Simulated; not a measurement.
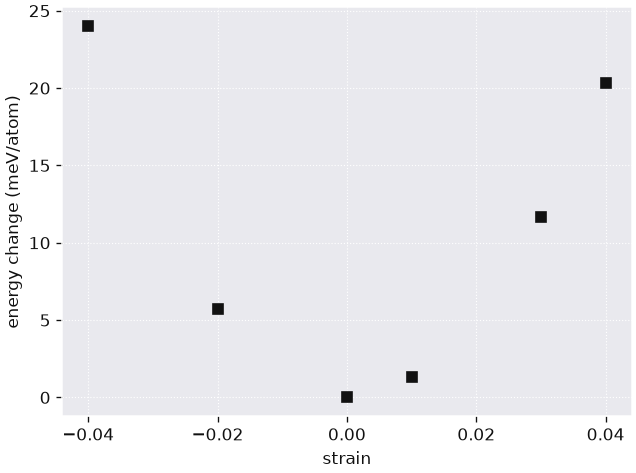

The picture above shows the energy change against strain for BaTiO₃, space group Amm2 (No. 38).

The given structure:
```xyz
5
Lattice="3.9951 0.0000 0.0000 0.0000 2.8425 2.8480 0.0000 -2.8425 2.8480" Properties=species:S:1:pos:R:3 pbc="T T T"
Ba    0.0000    0.0000    0.0251
Ti    1.9976    0.0000    2.9253
O     0.0000    0.0000    2.8179
O     1.9976   -1.4004    4.2251
O     1.9976    1.4004    4.2251
```

Calculation: homogeneous strain of a crystal along one Voigt pattern with engineering shear, fractional coordinates fixed, by plane-wave density functional theory with PAW datasets, free energies less that of the undisturbed cell, pressure positive in compression; scalar-relativistic. Level: r2SCAN+U, no spin polarisation.

```csv
setting,value
wave cutoff,500 eV
k mesh,6×6×6
occupations,Gaussian
smearing width,0.05 eV
k shift,"(0, 0, 0) (mesh steps)"
start,relaxed
strain pattern,"(0, 1, 0, 0, 0, 0) (xx yy zz yz xz xy with engineering shear)"
```

From this curve and the settings, what does the calculation give for the tensile stress summed over the strain pattern, pressure and gap on the k mesh at the same points?

The tensile stress summed over the strain pattern rises from −15.5 GPa at strain −0.04 to 12.1 GPa at 0.04, and changes sign near 0.00. The pressure falls from 8.2 GPa at strain −0.04 to −6.3 GPa at 0.04, and changes sign near 0.00. The gap on the k mesh stays open and runs from 2.865 eV at strain −0.04 to 2.641 eV at 0.04.

```json
{"strain": "-0.04", "tensile stress summed over the strain pattern (GPa)": "-15.5", "pressure (GPa)": "8.2", "gap on the k mesh (eV)": "2.865"}
{"strain": "-0.02", "tensile stress summed over the strain pattern (GPa)": "-7.3", "pressure (GPa)": "3.8", "gap on the k mesh (eV)": "2.850"}
{"strain": "0.00", "tensile stress summed over the strain pattern (GPa)": "0.0", "pressure (GPa)": "0.0", "gap on the k mesh (eV)": "2.825"}
{"strain": "0.01", "tensile stress summed over the strain pattern (GPa)": "3.3", "pressure (GPa)": "-1.7", "gap on the k mesh (eV)": "2.795"}
{"strain": "0.03", "tensile stress summed over the strain pattern (GPa)": "9.3", "pressure (GPa)": "-4.8", "gap on the k mesh (eV)": "2.703"}
{"strain": "0.04", "tensile stress summed over the strain pattern (GPa)": "12.1", "pressure (GPa)": "-6.3", "gap on the k mesh (eV)": "2.641"}
```

Cost: 6 of the runs behind this (r2SCAN+U single point; inputs of 5 atoms) took 46 to 63 s of wall time each (median 54 s), on one thread of Intel Xeon at 2.5 GHz (Skylake/Cascade Lake). Launch command: `dft run input.yaml --threads 1 --pin off --max-ram 2560MiB --backend cpu --events-out ev --progress --plain --runs-dir out`. The hosts were shared with other jobs. The program was a development build.
